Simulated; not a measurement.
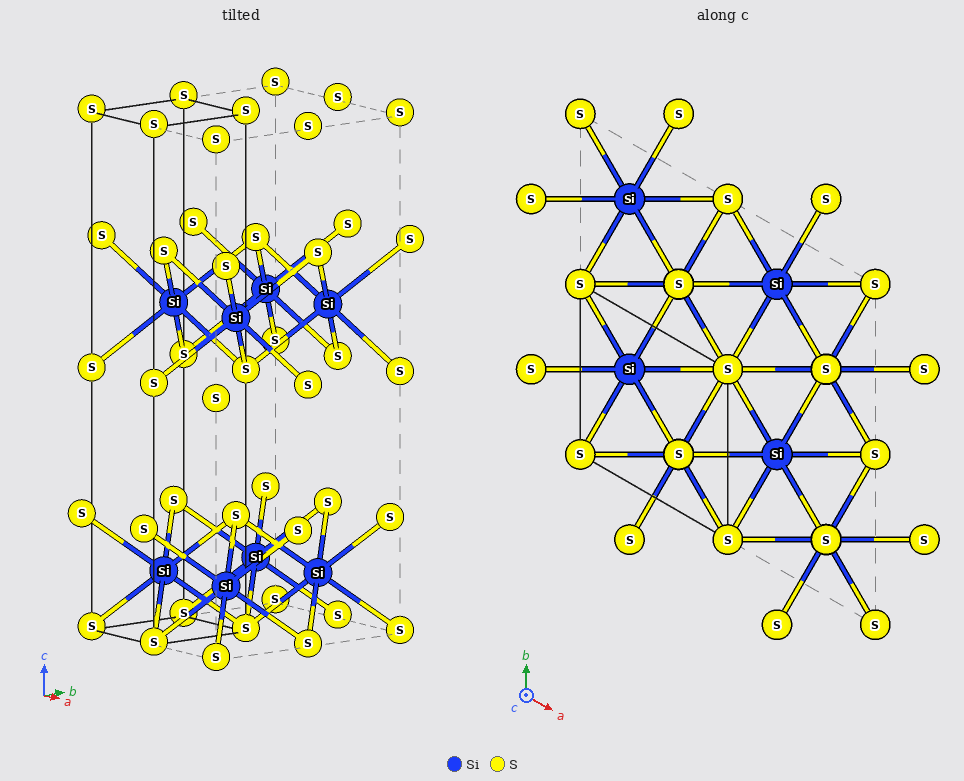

A ball-and-stick rendering, viewed slightly off an axis and along the c axis. One conventional unit cell is drawn solid; the view covers 2×2×1 cells. Some neighbours outside the box are added.

- Formula: SiS$_{2}$.
- Space group: P6_3mc (No. 186). Lattice: primitive hexagonal.
- Cell content: 2 Si, 4 S, that is 2 formula units.
- Each Si has six S in an octahedral arrangement. The neighbours of S are three Si in a trigonal pyramidal arrangement.
- The contacts within bonding distance build SiS2 layers parallel to (001).

It goes back to a structure listed in the Materials Project, with elements exchanged, so it need not be a known form of the compound. The cell was then strained or its atoms displaced on purpose. A calculation with the program used it as input.

At this level of theory the cell isn't at rest (stretched, at -14 GPa and forces up to 1.9 eV/Å), so its distances can differ from those at equilibrium, the more so the softer the solid.

Cost: the PBE single point behind this (6 atoms in its input) took 27 s (wall time) on one thread (processor not recorded). The program was a development build.
